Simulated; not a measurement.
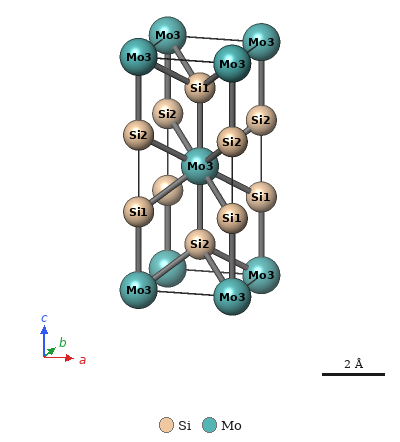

**Figure 1.** The structure as given in the input (ball-and-stick view of the cell 2 times as large as that of the calculation, set on its symmetry axes, seen slightly off an axis; atoms are numbered from 1 in the order of the input).

**Band-structure calculation, with input and output: MoSi₂**

System: MoSi₂ (I4/mmm, 3 atoms in the cell).
Method: DFT r2SCAN, scalar-relativistic, plane waves, PAW, no spin polarisation.

The structure derives from an entry of the Crystallography Open Database. Figures and captions count atoms from 1; the log counts them from 0 in places.

**The program's output**
```
scf.n_extra_bands = 7 over 11 filled bands (N_el = 22.0): the run solves 18 bands
Engine: dft, x86_64-unknown-linux-gnu
Pseudopotentials: kind: paw
Pseudopotential: Si, paw, valence charge 4, recommended cutoff 500 eV (meta_gga), Si.paw
Pseudopotential: Mo, paw, valence charge 14, recommended cutoff 500 eV (meta_gga), Mo.paw
Functional definition: r2SCAN
  parameter k0 = 0.174
  parameter k1 = 0.065
  parameter a1 = 4.9479
  exchange = r2scan_x(k0 = k0, k1 = k1, a1 = a1)
  correlation = r2scan_c
Crystal: 3 atoms, lattice volume = 40.075 Å³
Basis set: ecut = 500 eV, 1023 PW (Γ), exchange–correlation on 144×144×144 points (64 copies of the dense FFT grid, shifted against one another)
Bands: 18, of which v1, the nominal top of the filled ones, is band 11 counted from 1 (10 counted from 0)
Symmetry: 16 space group operations
Space group: I4/mmm (ITA 139), of the structure as read, at distance tolerance 3.4e-5 Å
k-points: 480 of 5832
Non-local potential: Si, projectors of the file, l = 0: 2, l = 1: 2, l = 2: 2
Non-local potential: Mo, projectors of the file, l = 0: 3, l = 1: 2, l = 2: 2, l = 3: 1
PAW form: soft (Blöchl's): semilocal exchange-correlation on the pseudo side does not see the compensation charge
PAW frozen core: Si, regenerated for the run's functional (the file was generated under x = pbe(κ = 0.804, μ = 0.2195149727645171), c = pbe(β = 0.06672455060314922))
PAW frozen core: Mo, regenerated for the run's functional (the file was generated under x = pbe(κ = 0.804, μ = 0.2195149727645171), c = pbe(β = 0.06672455060314922))
PAW one-centre angular grid: Si, 302 points (default); XC on 160 Gauss nodes
PAW one-centre angular grid: Mo, 590 points (default); XC on 160 Gauss nodes
Initial density: superposition of atomic densities (neutral atoms: chi_scale 0, normalization atom), corrected by the library's trained network
Initial wavefunctions: pseudopotential atomic-orbital guess
Functional: x = r2scan, c = r2scan; τ floored in thin density (d = 2e-4 eV/Å³)
SCF iter   1: F=—  HF=-6247.108559 eV  |F-HF|=—  |Δ(HF+E_count)|=         —  Δρ=7.82e-3  dr2=1.80e-2  dr2_τ=3.54e-2  ethr=1.77e-3  ⟨swp⟩=5.3  Hψ=47056  notcnv=0  defer=5
preconditioner: auto → Kerker (q_TF=auto, 2.469 Å⁻¹)  [metal: Δε(μ)=0.010 eV  Ē_g=10.057 eV  σ=0.100 eV  W_gap=0.06  n_scr=10 (ndim 8)  ℏωp=21.9 eV  f_vac=0.000  D(μ)=0.21/eV (n_scr^D=0)]
SCF iter   2: F=—  HF=-6247.145422 eV  |F-HF|=—  |Δ(HF+E_count)|=   3.69e-2  Δρ=4.93e-3  dr2=7.36e-3  dr2_τ=1.31e-4  ethr=8.17e-5  ⟨swp⟩=2.0  Hψ=18341  notcnv=0  defer=857
SCF iter   3: F=—  HF=-6247.144856 eV  |F-HF|=—  |Δ(HF+E_count)|=   5.66e-4  Δρ=6.77e-4  dr2=1.65e-4  dr2_τ=4.55e-5  ethr=3.35e-5  ⟨swp⟩=3.0  Hψ=13932  notcnv=0  defer=857
SCF iter   4: F=—  HF=-6247.144849 eV  |F-HF|=—  |Δ(HF+E_count)|=   6.80e-6  Δρ=2.10e-4  dr2=1.33e-5  dr2_τ=1.08e-6  ethr=7.49e-7  ⟨swp⟩=2.6  Hψ=10840  notcnv=0  defer=857
SCF iter   5: F=—  HF=-6247.144857 eV  |F-HF|=—  |Δ(HF+E_count)|=   7.27e-6  Δρ=5.35e-5  dr2=1.74e-6  dr2_τ=1.69e-7  ethr=6.05e-8  ⟨swp⟩=2.0  Hψ=11138  notcnv=0  defer=857
SCF iter   6: F=—  HF=-6247.144857 eV  |F-HF|=—  |Δ(HF+E_count)|=   2.42e-7  Δρ=2.18e-5  dr2=1.34e-7  dr2_τ=1.17e-8  ethr=7.92e-9  ⟨swp⟩=2.7  Hψ=11697  notcnv=0  defer=857
SCF iter   7: F=-6247.144857 eV  HF=-6247.144857 eV  |F-HF|=2.74e-8  |Δ(HF+E_count)|=   3.02e-7  Δρ=6.22e-6  dr2=1.05e-8  dr2_τ=2.94e-10  ethr=4.55e-10  ⟨swp⟩=8.4  Hψ=40837  notcnv=0
SCF 1 converged in 7 iterations: F = -6247.144857 eV  dr2 = 1.05e-8
  greatest PAW one-centre occupation: 0.997 electrons in one spin orbital (limit 2), on the Mo atom at site 2 (counted from 0), in its partial waves of l = 0
```

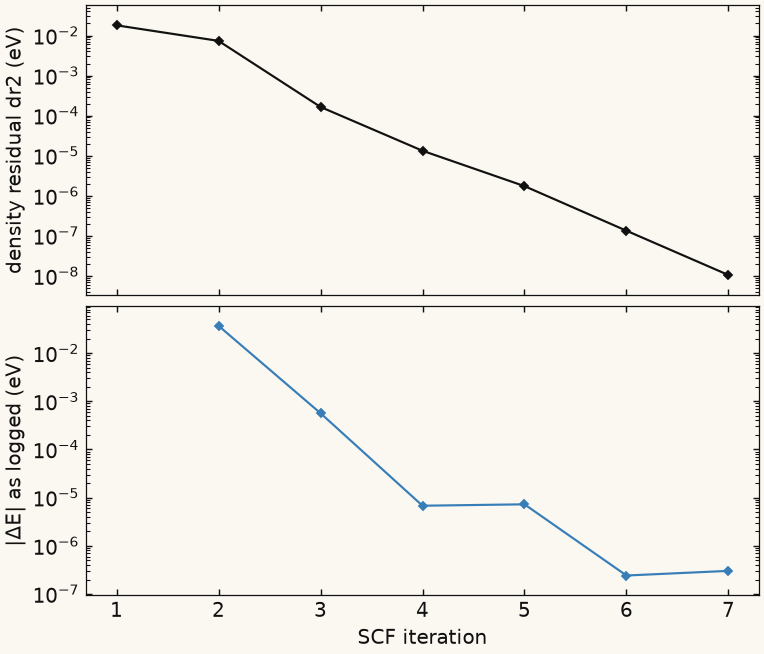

**Figure 2.** Convergence of the self-consistent field: density residual dr2 and size of the energy change against the SCF iteration. The residual falls at every step.

```
NSCF: frozen V_eff on 130 k-points
NSCF: frozen V_eff on 1470 k-points
SCF converged after 7 iterations
Free energy (F): -6247.144857 eV
Harris-Foulkes:  -6247.144857 eV  (|F-HF|=2.74e-8)
Internal energy: -6247.143803 eV  (E = F + TS)
E sigma→0 (E₀):  -6247.144330 eV
Entropy (-TS):   -0.001054 eV (-0.351 meV/atom)
Fermi energy:    16.036872 eV
--- Per-component energies (eV) ---
  E_band       = -60.173781
  E_kinetic    = 530.735346
  E_local      = -1142.898066  (includes V_loc(G=0)·N_el)
  E_nonlocal   = 190.131246
  E_hartree    = 426.637036
  E_xc         = -286.076083
  E_vxc        = -363.274415  (∫ρ·V_xc dr)
  E_paw        = -4256.261451  (= ΣΔE_a)
  E_vpaw       = -149.719944  (= ΣTr[D̂ρ^β])
  E_aug_tail   = 0.000015  (compensation charges beyond the density's cutoff)
  E_vtau       = 21.579021  (kinetic-family band-sum trace: ∫τ·v_τ [+ j·A + Jᵃ·Aᵃ] dr)
  E_ewald      = -1709.037776
  E_core_change = -0.374070  (= ΣΔE_core)
  E_smearing   = -0.001054  (= −TS)
  E_closure    = -0.000000  (closes the sum)
  Σ components = -6247.144857   (vs F -6247.144857, Δ=0.00e0)
--- Forces (eV/Å), atoms counted from 1 ---
  atom   1  Si    -0.00000000     0.00000000     0.00026756
  atom   2  Si     0.00000000     0.00000000    -0.00026756
  atom   3  Mo     0.00000000     0.00000000    -0.00000000
  max |Σ_I F_I| component: 1.32e-16 eV/Å
--- Stress (GPa, compression-positive) ---
       -0.015699      -0.000000       0.000000
       -0.000000      -0.015699       0.000000
       -0.000000       0.000000      -0.010423
  P = ⅓ Tr σ = -0.0139 GPa (-0.139 kbar)
--- Band table (eV; the first three rows and the last of 480) ---
  k-point 0: bands = ["-46.6038", "-20.0300", "-19.9411", "-19.9411", "1.8422", "9.2617", "12.5732", "12.9180", "13.2282", "13.2282", "16.3792", "19.4336", "19.5136", "19.7042", "19.7042", "20.4605", "21.4720", "21.4720"]
  k-point 1: bands = ["-46.6026", "-20.0283", "-19.9495", "-19.9482", "1.9440", "9.3515", "12.1323", "12.9406", "12.9661", "13.6995", "15.9862", "19.1605", "19.6033", "19.6379", "19.7605", "20.6839", "21.6800", "21.9808"]
  k-point 2: bands = ["-46.5990", "-20.0234", "-19.9733", "-19.9685", "2.2450", "9.6020", "11.5637", "12.3319", "13.0126", "14.2912", "15.0555", "18.6750", "19.5603", "19.8965", "19.9436", "20.9592", "22.4598", "22.9470"]
  k-point 479: bands = ["-46.6031", "-20.0593", "-19.9431", "-19.9431", "3.8930", "5.3291", "12.3925", "13.7727", "15.4220", "15.4220", "15.4753", "15.4753", "16.5244", "21.2002", "21.8484", "22.5466", "24.7103", "25.4037"]
--- Löwdin populations: 3 sites ---
  site symbol       q [e]
     0     Si      3.8474
     1     Si      3.8474
     2     Mo     14.0819
  spilling = 0.010147 (of n_electrons = 22.000000)
--- Bader charges: 3 sites ---
  site symbol  charge [e]  shift [e]
     0     Si     -0.0783     0.0019
     1     Si     -0.0779     0.0019
     2     Mo      0.1562     0.0038
  estimated error of the sums over rays = 5.4e-4 e
```

**File bader_charges.tsv**
```
# site	symbol	x_ang	y_ang	z_ang	partial_charge_e	electrons	volume_ang3	relative_density_drop	shared_charge_e	partial_wave_shift_e
# quadrature_error_electrons = 5.4e-4
0	Si	0.0000	0.0000	2.6215	-0.07827	14.07827	12.86	-	-0.07827	0.00189
1	Si	0.0000	0.0000	5.1972	-0.07791	14.07791	12.86	-	-0.07791	0.00189
2	Mo	0.0000	0.0000	0.0000	0.15617	41.84383	14.35	-	0.15617	0.00379
```

**File populations.tsv**
```
# site	symbol	l	j	q
# orbitals = lowdin
# n_electrons = 22.000000
# spilling = 0.010147
0	Si	0_3S	-	1.147093
0	Si	1_3P	-	2.700354
1	Si	0_3S	-	1.147093
1	Si	1_3P	-	2.700354
2	Mo	0_4S	-	1.935955
2	Mo	0_5S	-	0.442908
2	Mo	1_4P	-	5.983390
2	Mo	2_4D	-	5.719625
```

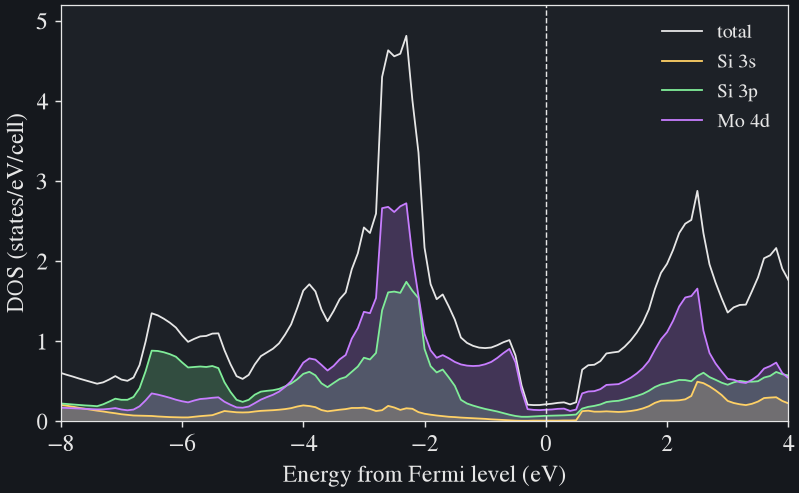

**Figure 3.** Density of states (projected on Löwdin-orthogonalised atomic shells), with energies from the Fermi level. There are states at the Fermi level: a metal at this level of theory.

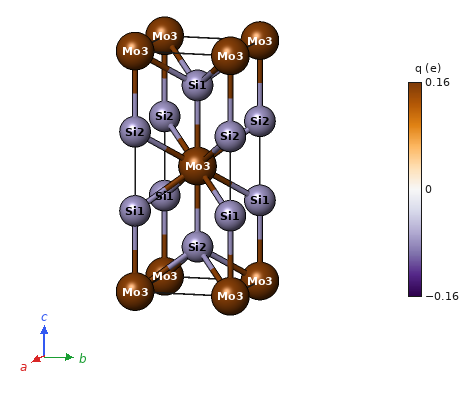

**Figure 4.** Bader charges, as the colour of each atom (ball-and-stick view of the cell 2 times as large as that of the calculation, set on its symmetry axes, seen slightly off an axis; atoms are numbered from 1 in the order of the input). By element: Si −0.08 and Mo +0.16 e.

This output came from the following input.

**Input file**
```yaml
crystal:
  lattice:
    - [-1.6008747209, 1.6008747209, 3.9093339435]
    - [1.6008747209, -1.6008747209, 3.9093339435]
    - [1.6008747209, 1.6008747209, -3.9093339435]
  atoms:
    - { symbol: Si, position: [0.3352877732, 0.3352877732, 0.0] }
    - { symbol: Si, position: [0.6647122268, 0.6647122268, 0.0] }
    - { symbol: Mo, position: [0.0, 0.0, 0.0] }
basis:
  ecutwfc: 500
kpoints:
  mp_grid: { grid: [18, 18, 18] }
  band_path:
    path:
      - [[0.0, 0.0, 0.0], [0.0, 0.0, 0.5], [0.25, 0.25, 0.25], [0.0, 0.5, 0.0], [0.0, 0.0, 0.0], [0.5, 0.5, -0.5], [0.29192269, 0.70807731, -0.29192269]]
      - [[-0.29192269, 0.29192269, 0.29192269], [0.0, 0.0, 0.0]]
      - [[0.0, 0.0, 0.5], [-0.08384538, 0.08384538, 0.5]]
      - [[0.5, 0.5, -0.08384538], [0.5, 0.5, -0.5]]
    npoints: 14
hamiltonian:
  xc: r2scan
scf:
  occupations: { method: gaussian, width: 0.1 }
  n_extra_bands: 7
output:
  forces: true
  stress: true
  eigenvalues: true
  populations: true
  dos: { projected: true, de: 0.02, nscf_kmesh: { grid: [27, 27, 27] } }
  bader: true
```

Launch command:
```bash
dft run input.yaml --threads 1 --pin off --max-ram 2560MiB --backend cpu --events-out ev --progress --plain --runs-dir out
```

**Key numbers**

| quantity | value |
| --- | --- |
| outcome | converged |
| space group (tolerance 0.01 Å) | I4/mmm (139) |
| electrons treated | 22 |
| free energy | −6247.1449 eV |
| Fermi energy | 16.037 eV |
| gap on the k-point mesh | none (metallic) |
| pressure | −0.01 GPa |
| largest force (length of the vector) | under 0.001 eV/Å |
| hardware | 1 thread of Intel Xeon @ 2.50GHz (Skylake/Cascade Lake), 192 GiB of memory available, shared host |
| wall time | 3.5 min |
| peak memory | 1.2 GiB |
